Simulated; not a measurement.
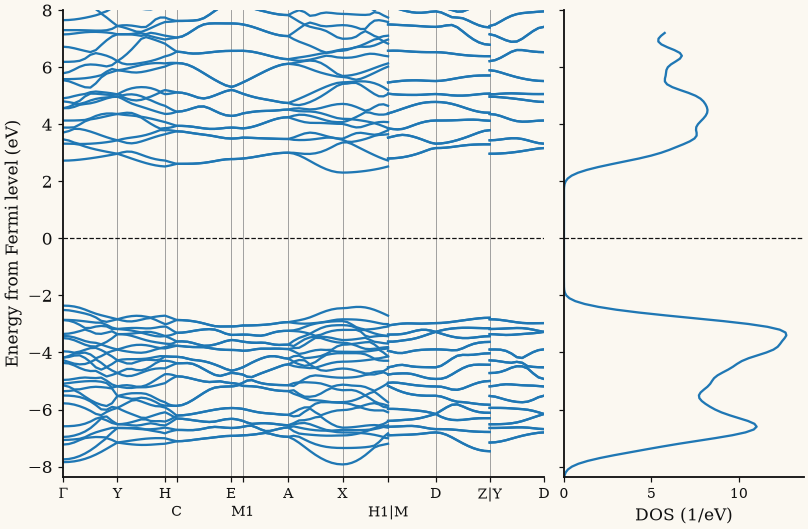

Band structure and density of states. Energies are counted from the Fermi level. The DOS curve is built from the levels of the k mesh with Gaussians 0.55 eV wide, which also blur the band edges; ripples of that width can come from the mesh.

System: monoclinic HfO2, space group P2_1/c, 12 atoms in the cell; a = 5.12 Å, b = 5.19 Å, c = 5.28 Å, α = 90.00°, β = 99.35°, γ = 90.00°.

Method: r2SCAN, built-in PAW, no spin polarisation, no spin-orbit coupling, 5×5×5 k mesh, 500 eV cutoff.

Read off the fundamental gap and say whether it is direct.

Answer. The material is gapped. The gap along this path is 4.66 eV and indirect, from the valence-band top at Γ to the conduction-band bottom at X; the smallest direct gap is 4.73 eV, between X and H1. At X the top valence band lies only 0.09 eV lower.

What are the direct gaps at Γ, A and M1?

Answer. The direct gaps are 5.08 eV at Γ, 5.94 eV at A and 5.85 eV at M1.

How much do the top valence band and the lowest conduction band disperse along the path?

Answer. The top valence band spans 0.7 eV and the lowest conduction band 1.0 eV.

Spin-orbit coupling is left out, which matters for Hf. The PAW data sets were made with another functional. LDA, GGA and most meta-GGA functionals understate gaps. In reduced coordinates of the cell that was run, Y is (0, 0, 0.5), H is (−0.433, 0, 0.573), C is (−0.5, 0, 0.5), E is (−0.5, 0.5, 0.5), M1 is (−0.567, 0.5, 0.427), A is (−0.5, 0.5, 0), X is (−0.5, 0, 0), H1 is (−0.567, 0, 0.427), M is (−0.433, 0.5, 0.573), D is (0, 0.5, 0.5) and Z is (0, 0.5, 0).

The r2SCAN band structure behind this (12 atoms in its input) took 89 s (wall time) on 4 threads of Intel Xeon at 2.5 GHz (Skylake/Cascade Lake), with a peak memory of 1.5 GiB. Launch command: `dft run input.yaml --threads 4 --pin off --max-ram 11264MiB --backend cpu --events-out ev --progress --plain --runs-dir out`. The host was shared, so the time is rough. The program was a development build.
